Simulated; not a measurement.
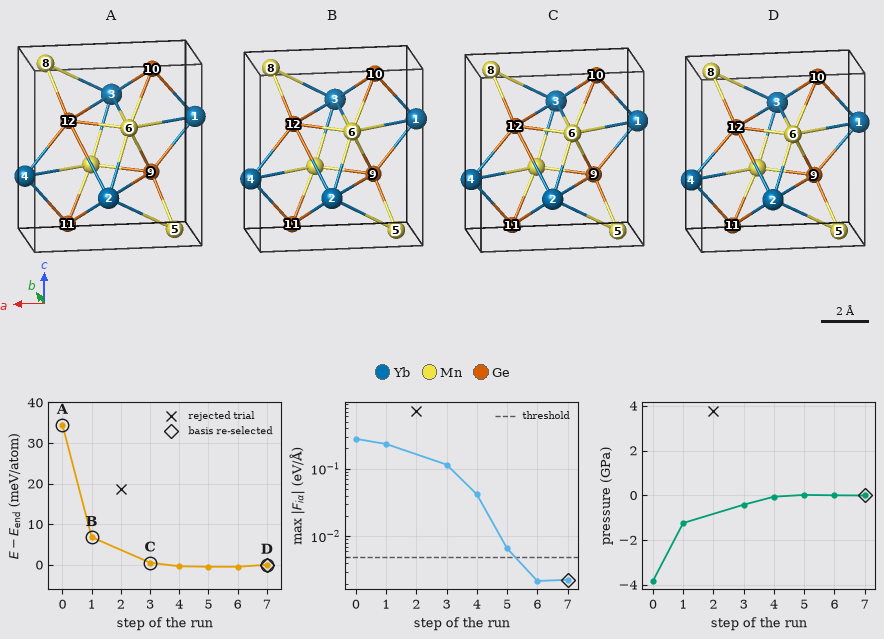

Frames of a relaxation of solid YbMnGe (set up in Pnma), marked on the history of the run. Style: ball-and-stick. Shown: the cell of the calculation, from a free direction.

These are results of DFT PBE, scalar-relativistic, plane waves, PAW, not measurements.

The input:
```yaml
crystal:
  lattice:
    - [7.29013977, 0.0, 0.0]
    - [0.0, 4.31027256, 0.0]
    - [0.0, 0.0, 8.04062484]
  atoms:
    - { symbol: Yb, position: [0.0157, 0.25, 0.6799] }
    - { symbol: Yb, position: [0.4843, 0.75, 0.1799] }
    - { symbol: Yb, position: [0.5157, 0.25, 0.8201] }
    - { symbol: Yb, position: [0.9843, 0.75, 0.3201] }
    - { symbol: Mn, position: [0.1383, 0.25, 0.0626], spin: 3.9 }
    - { symbol: Mn, position: [0.3617, 0.75, 0.5626], spin: 3.9 }
    - { symbol: Mn, position: [0.6383, 0.25, 0.4374], spin: 3.9 }
    - { symbol: Mn, position: [0.8617, 0.75, 0.9374], spin: 3.9 }
    - { symbol: Ge, position: [0.2775, 0.25, 0.3844] }
    - { symbol: Ge, position: [0.2225, 0.75, 0.8844] }
    - { symbol: Ge, position: [0.7775, 0.25, 0.1156] }
    - { symbol: Ge, position: [0.7225, 0.75, 0.6156] }
basis:
  ecutwfc: 420
kpoints:
  mp_grid: { grid: [4, 8, 4] }
hamiltonian:
  xc: pbe
scf:
  occupations: { method: gaussian, width: 0.05 }
output:
  forces: true
  stress: true
  eigenvalues: true
  populations: true
  hubbard: { sites: [{ species: Yb, l: f }] }
magnetization:
  spin_polarized: true
relax:
  adjacent_minimum: "off"
  f_tol: 0.005
  max_steps: 80
  cell: { stress_tol: 0.05 }
```

Launched with:
```bash
dft run input.yaml --threads 8 --pin off --max-ram 14336MiB --backend cpu --events-out ev --progress --plain --runs-dir out
```

Question: Describe the path.

Answer: Over 5 accepted moves (7 points after the start) the energy falls by 34.5 meV per atom. The largest force component goes from 0.28 to 0.0023 eV/Å. Pressure: −3.83 GPa at the start and −0.01 GPa at the end. The line search rejected the trial step at point 2 of the run, counted from 0. The SCF was repeated once at an unchanged geometry on a basis and grid sized afresh for the cell, which shifted the energy by 0.5 meV per atom at most. The largest moves relative to the cell, 0.057 Å, are those of Ge9, Ge10, Ge11 and Ge12. Ge10 goes along [−3 0 1]. Largest moves by element: Ge 0.057 Å, Mn 0.051 Å, Yb 0.041 Å. The drawn cell changes as follows: a 7.290 → 7.119 Å (−2.4 %), b 4.310 → 4.210 Å (−2.3 %), c 8.041 → 7.633 Å (−5.1 %); the volume changes by −9.5 %. Some distances before and after: Yb1–Ge11 3.910 → 3.652 Å, Yb1–Mn5 3.204 → 2.991 Å, Mn5–Ge11 2.665 → 2.513 Å, Yb1–Mn8 3.192 → 3.063 Å. The space group stays Pnma (No. 62). The run may lie on a higher electronic state than the lowest, so the end point isn't shown to be the ground-state structure. The run took 8.7 min on 8 threads of Arm Neoverse V2, with other jobs on the host, peak memory 3.1 GiB. Energy changes below include the shifts from bases selected anew. From step 0 to 1: Yb atoms move most (0.05 Å), volume −7.4 %, energy −27.7 meV per atom. From step 1 to 3: Mn and Ge atoms move most (0.03 Å), volume −1.5 %, energy −6.3 meV per atom. From step 3 to 7: Yb atoms move most (0.02 Å), volume −0.7 %, energy −0.5 meV per atom.

```
step  E − E(0), meV/atom  largest force component, eV/Å  pressure, GPa  volume, Å³/atom                      note
   0                0.00                         0.2775          -3.83           21.055                          
   1              -27.66                         0.2329          -1.24           19.490                          
   2              -15.71                         0.7232           3.78           18.353                  rejected
   3              -33.94                         0.1154          -0.42           19.200                          
   4              -34.83                         0.0419          -0.07           19.083                          
   5              -34.95                         0.0066           0.02           19.059                          
   6              -34.96                         0.0022           0.00           19.063                          
   7              -34.47                         0.0023          -0.01           19.063  same geometry, new basis
```

Limits of the set-up: 4f states are treated without a Hubbard U.
